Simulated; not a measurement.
The structure in question:

```yaml
crystal:
  lattice:
    - [4.17408, 0.00000, 0.00000]
    - [0.00000, 4.17408, 0.00000]
    - [0.00000, 0.00000, 4.17408]
  atoms:
    - { symbol: Si, position: [0.00000, 0.00000, 0.00000] }
    - { symbol: C, position: [0.25000, 0.25000, 0.25000] }
    - { symbol: Si, position: [0.00000, 0.50000, 0.50000] }
    - { symbol: C, position: [0.25000, 0.75000, 0.75000] }
    - { symbol: Si, position: [0.50000, 0.00000, 0.50000] }
    - { symbol: C, position: [0.75000, 0.25000, 0.75000] }
    - { symbol: Si, position: [0.50000, 0.50000, 0.00000] }
    - { symbol: C, position: [0.75000, 0.75000, 0.25000] }
```

Q: Say what kind of structure these coordinates give.

A: It has the composition SiC. The space group is F-43m (No. 216); the lattice is face-centred cubic. It belongs to the family called zinc blende (sphalerite type). The cell has 8 atoms, namely 4 Si, 4 C. Each Si atom is coordinated by four C in a tetrahedral arrangement at 1.81 Å. Each C has four Si in a tetrahedral arrangement at 1.81 Å. The bonds build a three-dimensional framework.

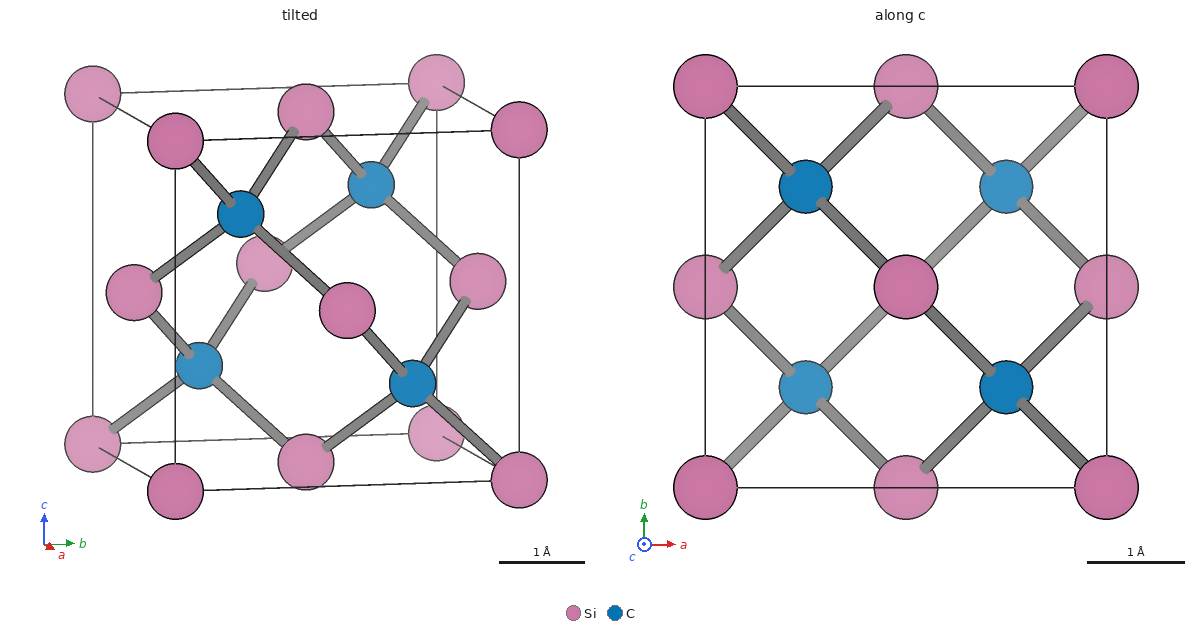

The crystal in a ball-and-stick representation, seen slightly off an axis and along the c axis. The frame is the conventional unit cell; atoms at its boundary are shown with their periodic copies. Colours: silicon pink, carbon blue.

It goes back to a structure as deposited in the Crystallography Open Database. The cell was then strained or its atoms displaced on purpose. The program was used for an electronic-structure calculation on it.

At this level of theory the run's own cell isn't at rest (compressed, at 37 GPa), so its distances can differ from those at equilibrium, the more so the softer the solid.

Time and hardware: the r2SCAN single point behind this (2 atoms in its input) needed 6.4 s (wall time) on one thread of Intel Xeon at 2.5 GHz (Skylake/Cascade Lake), with a peak memory of 0.37 GiB. Launch command: `dft run input.yaml --threads 1 --pin off --max-ram 2560MiB --backend cpu --events-out ev --progress --plain --runs-dir out`. The host was shared with other jobs. The program was a development build.
